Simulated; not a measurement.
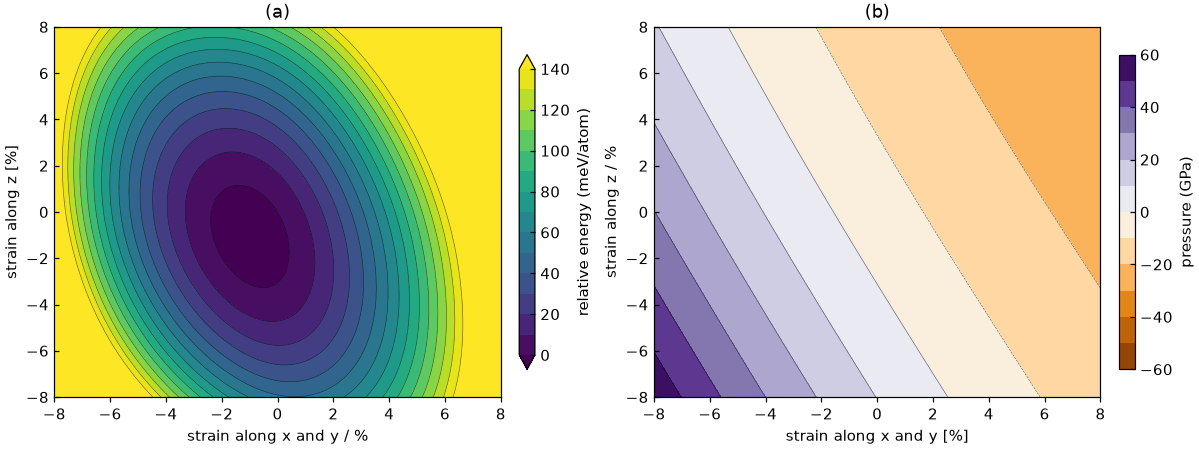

BP (F-43m, No. 216; 2 atoms in the cell). The cell is strained homogeneously, by one strain along x and y and another along z, with fractional coordinates fixed (x, y and z along the cube axes). Coordinates scanned: (1) strain along x and y; (2) strain along z. The scan uses a 5 × 5 grid. All energies are given in meV/atom relative to the lowest grid point. The reference cell is the one listed in the database, not relaxed at this level. These are results of DFT LDA, scalar-relativistic, plane waves, PAW, not measurements. Settings: cutoff 420 eV, k-mesh 10×10×10, gaussian smearing 0.05 eV, no spin polarisation.

Panel (a) is the energy; panel (b) is the computed pressure, in GPa.

In the figure: filled contours, one colour for all values above the top of the scale. Between grid points the surface is interpolated.

How does the pressure vary over the map, and what is it at the lowest grid point?

Answer. It runs from −28 GPa at strain along x and y = 8 %, strain along z = 8 % to 57 GPa at strain along x and y = −8 %, strain along z = −8 %. At the lowest grid point, strain along x and y = 0 %, strain along z = 0 %, it is −5 GPa.
